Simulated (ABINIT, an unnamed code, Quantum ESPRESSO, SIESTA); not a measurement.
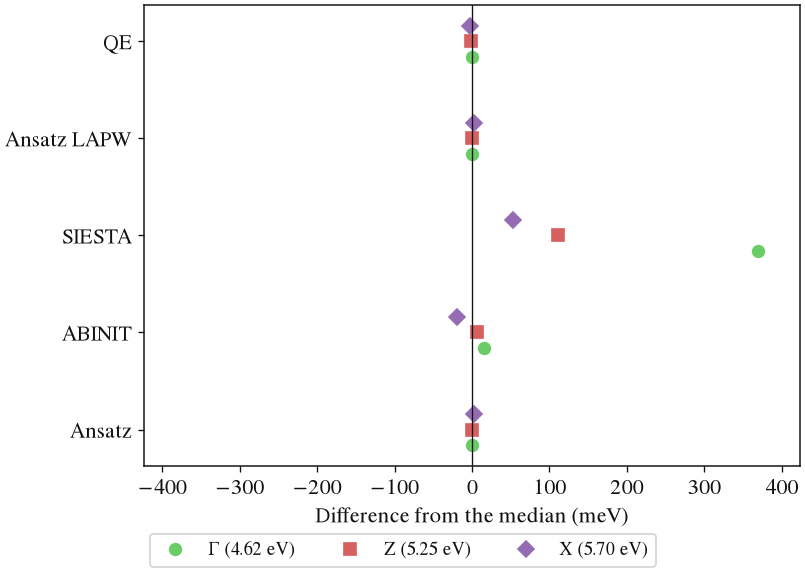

Lowest conduction level at each named k point, counted from the valence-band top at Γ, for BaBrF, space group P4/nmm, 6 atoms in the cell; a = 4.508 Å, c = 7.441 Å (tetragonal axes). Five runs by four programs used LDA (no spin polarisation, no spin-orbit coupling) on the same cell and 6×6×4 k mesh. The plot shows each result less the median of the plane-wave and all-electron runs, which the legend gives.

**How well do the programs agree?**

The plane-wave and all-electron programs (unnamed code, ABINIT, unnamed-code LAPW and Quantum ESPRESSO) agree within 23 meV at these points. SIESTA departs by up to +369 meV (at Γ).

| program | kind | valence electrons | Γ (eV) | Z (eV) | X (eV) |
| --- | --- | --- | --- | --- | --- |
| unnamed code | plane waves | 48 | 4.625 | 5.247 | 5.699 |
| ABINIT | plane waves | 48 | 4.641 | 5.253 | 5.676 |
| SIESTA | local basis | 48 | 4.994 | 5.358 | 5.749 |
| unnamed-code LAPW | all-electron | – | 4.625 | 5.246 | 5.699 |
| Quantum ESPRESSO | plane waves | 48 | 4.625 | 5.245 | 5.693 |

Settings. Unnamed-code PAW, 420 eV cutoff, Fermi-Dirac smearing of 0.05 eV (unnamed code). JTH PAW LDA v2.0, 626 eV cutoff, Fermi-Dirac smearing of 0.05 eV (ABINIT 10.8.3 (patched build)). PseudoDojo 0.4 standard (LDA files), Fermi-Dirac smearing of 0.05 eV (SIESTA). all-electron LAPW, Fermi-Dirac smearing of 0.05 eV (unnamed code). GBRV 1.5 LDA, 612 eV cutoff, Fermi-Dirac smearing of 0.05 eV (Quantum ESPRESSO).

Spin-orbit coupling is left out, which matters for Br. LDA, GGA and most meta-GGA functionals understate gaps. The unnamed code: the PAW data sets were made with another functional. SIESTA: the basis of atomic orbitals isn't converged, which shifts gaps and empty levels.

Wall-clock times with 6 atoms in the input: LDA band structure in the unnamed code (2 runs), 27 to 35 s each on 1 to 4 threads. Each time covers all that its run computed. The hosts were shared, so the times are rough. The unnamed code was a development build. The version of Quantum ESPRESSO was 7.5.
